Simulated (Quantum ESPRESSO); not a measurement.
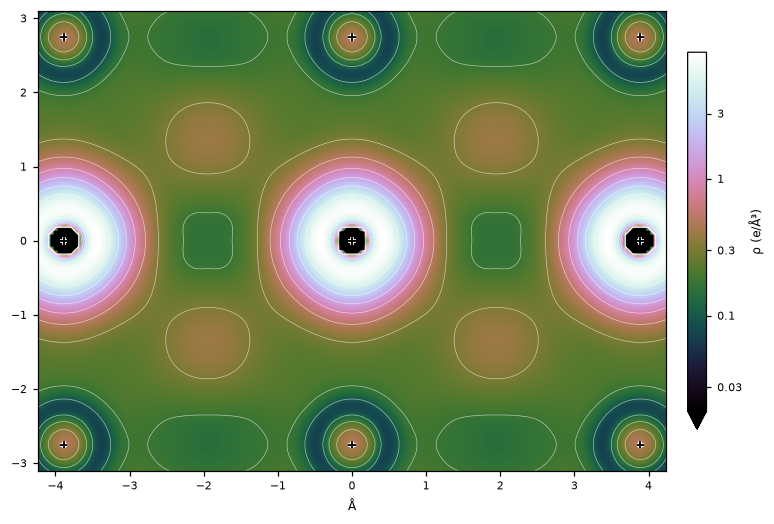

The valence electron density on a plane through atoms (crosses mark nuclei in the plane).

All numbers below come from Quantum ESPRESSO 7.5, Kohn-Sham DFT of a periodic cell, PBE, SSSP 1.3 efficiency PBE.

Candidates:
A. ZrC, a = 5.09 Å, b = 5.09 Å, c = 5.09 Å, α = 90.00°, β = 90.00°, γ = 90.00°. Space group F-43m; a generated structure, not necessarily the stable one.
B. AlPt₃, a = 3.89 Å, b = 3.89 Å, c = 3.89 Å, α = 90.00°, β = 90.00°, γ = 90.00°. Space group Pm-3m; a cell that goes back to a database of computed crystals (as listed there, or changed since), not necessarily the ambient phase; computed pressure about 5 GPa in this cell.
C. GaAs, a = 3.61 Å, b = 3.61 Å, c = 3.57 Å, α = 90.00°, β = 90.00°, γ = 120.00°. Space group P-6m2; a cell that goes back to a database of computed crystals (as listed there, or changed since), not necessarily the ambient phase; a generated structure, not necessarily the stable one.

### Which candidate gave the map?

Candidate B: AlPt₃ on the (101) plane of the conventional cell, which holds Pt and Al. Al–Pt (2.75 Å): ρ at the midpoint is about 0.31 e/Å³.

Timing: 3 timed runs behind this (PBE single point; inputs of 2 to 4 atoms) needed 22 to 75 s of wall time each, on 1 to 2 threads or MPI ranks of Arm Neoverse V1 or Intel Xeon Platinum 8375C (Ice Lake). The hosts were shared with other jobs, which can slow a run.
